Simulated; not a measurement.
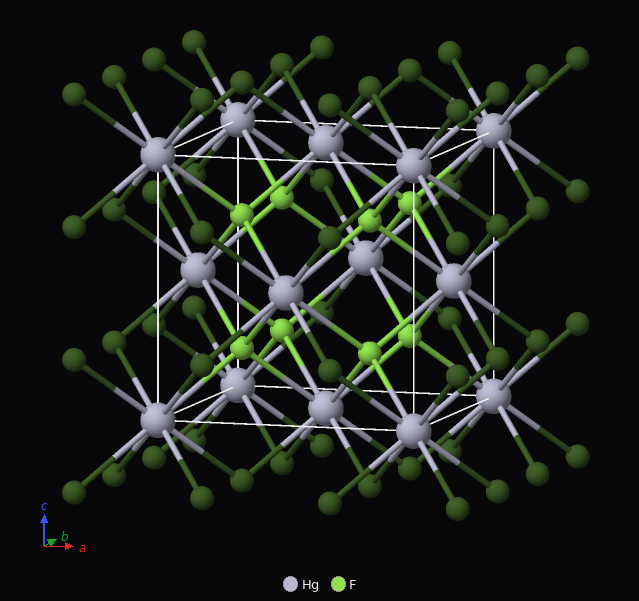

Ball-and-stick drawing of the structure, looking slightly off an axis. The edges of the conventional unit cell are marked. The bonded neighbours beyond the faces are included, in fainter colours.

Its composition is HgF2. Space group: Fm-3m (No. 225). Lattice: face-centred cubic. This arrangement goes by the name fluorite (CaF₂ type). Atoms per cell: 12 (4 Hg, 8 F). With the bonds drawn, the coordination numbers are Hg 8 and F 4.

Provenance: a structure as deposited in the Crystallography Open Database. Earlier steps of the study may have refined or changed the cell and positions. The program was used for an electronic-structure calculation on it.

At this level of theory the cell isn't at rest (stretched, at -8 GPa), so its distances can differ from those at equilibrium, the more so the softer the solid.

Timing: the LDA single point behind this (3 atoms in its input) took 32 s on one thread of Arm Neoverse N1. The host was shared, so the time is rough. The program was a development build.
